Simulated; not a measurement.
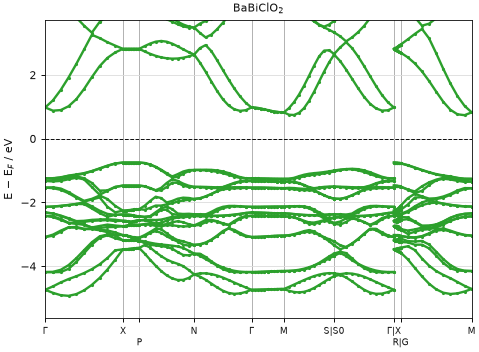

What does this figure show?

Band structure of BaBiClO$_{2}$, space group I4mm (No. 107), 5 atoms in the cell, BaBiClO2 type. Computed with an electronic-structure code: DFT PBE, spin-orbit coupling, plane waves, PAW, 10×10×10 k mesh, 420 eV cutoff, Gaussian smearing of 0.05 eV. Energies are counted from the Fermi level.

The material is gapped. The gap along this path is 1.49 eV and indirect, from the valence-band top at X to the conduction-band bottom between G and M; the smallest direct gap is 1.97 eV, between M and S. The top valence band spans 0.5 eV and the lowest conduction band 2.1 eV. The direct gaps are 2.22 eV at Γ, 3.57 eV at X and 2.08 eV at M.

The PBE single point with spin-orbit coupling behind this (5 atoms in its input) needed 95 s on 8 threads of Arm Neoverse V2, with a peak memory of 2.1 GiB. The host was shared with other jobs. The program was a development build.
